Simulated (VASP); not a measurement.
# Geometry relaxation, with input and output: Te (part 3 of 3)

Continued. System: Te (1 atom in the cell). Method: Kohn-Sham DFT of a periodic cell, PW91, VASP PAW PBE potentials, recommended, no spin polarisation (VASP 6.6.1); cutoff 600 eV, 9×9×9 k-mesh, fermi-dirac of 0.05 eV. The structure derives from a Materials Project entry.

Geometry of the input (Å; fractional positions):
```
2.3059  1.3313  1.6910
-2.3059  1.3313  1.6910
0.0000  -2.6626  1.6910
Te 0.5000  0.5000  0.5000
```

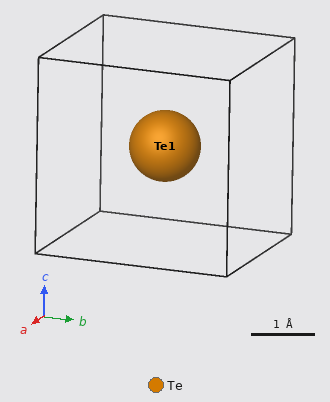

*The geometry at step 4 of the log (ball-and-stick view of the cell of the calculation, seen slightly off an axis; atoms are numbered from 1 in the order of the input).*

### Trajectory as extended XYZ (Å, eV, eV/Å), 9 frames, from step=0 to step=8
```
1
Lattice="2.3059 1.3313 1.6910 -2.3059 1.3313 1.6910 0.0000 -2.6626 1.6910" Properties=species:S:1:pos:R:3:forces:R:3 step=0 energy=-3.11023
Te    0.0000    0.0000    2.5364    0.0000   0.0000   0.0000
1
Lattice="2.3667 1.3664 1.7363 -2.3667 1.3664 1.7363 0.0000 -2.7328 1.7363" Properties=species:S:1:pos:R:3:forces:R:3 step=1 energy=-3.11967
Te    0.0000    0.0000    2.6045    0.0000   0.0000   0.0000
1
Lattice="2.3445 1.3536 1.7198 -2.3445 1.3536 1.7198 0.0000 -2.7072 1.7198" Properties=species:S:1:pos:R:3:forces:R:3 step=2 energy=-3.12370
Te    0.0000    0.0000    2.5797    0.0000   0.0000   0.0000
1
Lattice="2.3403 1.3512 1.7278 -2.3403 1.3512 1.7278 0.0000 -2.7024 1.7278" Properties=species:S:1:pos:R:3:forces:R:3 step=3 energy=-3.12430
Te    0.0000    0.0000    2.5916    0.0000   0.0000   0.0000
1
Lattice="2.3277 1.3439 1.7517 -2.3277 1.3439 1.7517 0.0000 -2.6877 1.7517" Properties=species:S:1:pos:R:3:forces:R:3 step=4 energy=-3.12589
Te    0.0000    0.0000    2.6276    0.0000   0.0000   0.0000
1
Lattice="2.3024 1.3293 1.7996 -2.3024 1.3293 1.7996 0.0000 -2.6585 1.7996" Properties=species:S:1:pos:R:3:forces:R:3 step=5 energy=-3.12737
Te    0.0000    0.0000    2.6994    0.0000   0.0000   0.0000
1
Lattice="2.3007 1.3283 1.8028 -2.3007 1.3283 1.8028 0.0000 -2.6566 1.8028" Properties=species:S:1:pos:R:3:forces:R:3 step=6 energy=-3.12738
Te    0.0000    0.0000    2.7042    0.0000   0.0000   0.0000
1
Lattice="2.2895 1.3218 1.8005 -2.2895 1.3218 1.8005 -0.0000 -2.6437 1.8005" Properties=species:S:1:pos:R:3:forces:R:3 step=7 energy=-3.12707
Te    0.0000    0.0000    2.7007    0.0000   0.0000   0.0000
1
Lattice="2.2977 1.3266 1.8022 -2.2977 1.3266 1.8022 0.0000 -2.6532 1.8022" Properties=species:S:1:pos:R:3:forces:R:3 step=8 energy=-3.12743
Te    0.0000    0.0000    2.7033    0.0000   0.0000   0.0000
```

The command was `mpirun -np 1 vasp_std > vasp.out`.
